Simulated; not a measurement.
System: LuTe, space group Fm-3m (No. 225).

The given structure:
```xyz
2
Lattice="0.0000 2.9805 2.9805 2.9805 0.0000 2.9805 2.9805 2.9805 0.0000" Properties=species:S:1:pos:R:3 pbc="T T T"
Lu    0.0000    0.0000    0.0000
Te    2.9805    2.9805    2.9805
```

Computed with an electronic-structure code: periodic Kohn-Sham DFT of a crystal at fixed atoms, scaled to the stated factor times the given cell; pressure positive in compression. Level: PBEsol.

method all-electron PAW; relativity scalar; k mesh 12×12×12; occupations Fermi–Dirac; smearing width 0.03 eV; nucleus Gaussian.

V(given) is 26.48 Å³/atom.

Describe the result: the pressure against V/V(given). The V/V(given) takes the values 0.94, 0.96, 0.98, 0.99, 1.00, 1.01, 1.02, 1.04, 1.06.

The pressure falls from 4.680 GPa at V/V(given) 0.94 to −4.032 GPa at 1.06, and changes sign near 0.99. The volume at zero pressure from a fit of the pressures is 26.3 Å³/atom. The bulk modulus from that fit is 73.2 GPa.

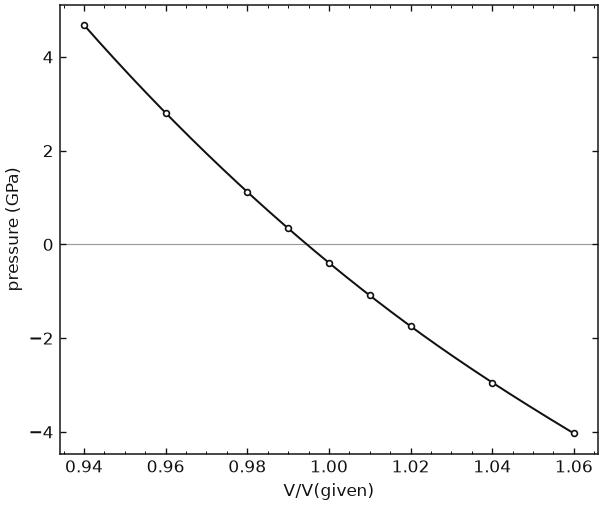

Caveats: no spin-orbit coupling on heavy atoms.

Cost: 9 timed runs behind this (inputs of 2 atoms) took 21 to 34 s of wall time each (median 22 s), on one thread of Arm Neoverse V2. Launch command: `dft run input.yaml --threads 1 --pin off --max-ram 3072MiB --backend cpu --events-out ev --progress --plain --runs-dir out`. The hosts were shared, so the times are rough. The program was a development build.
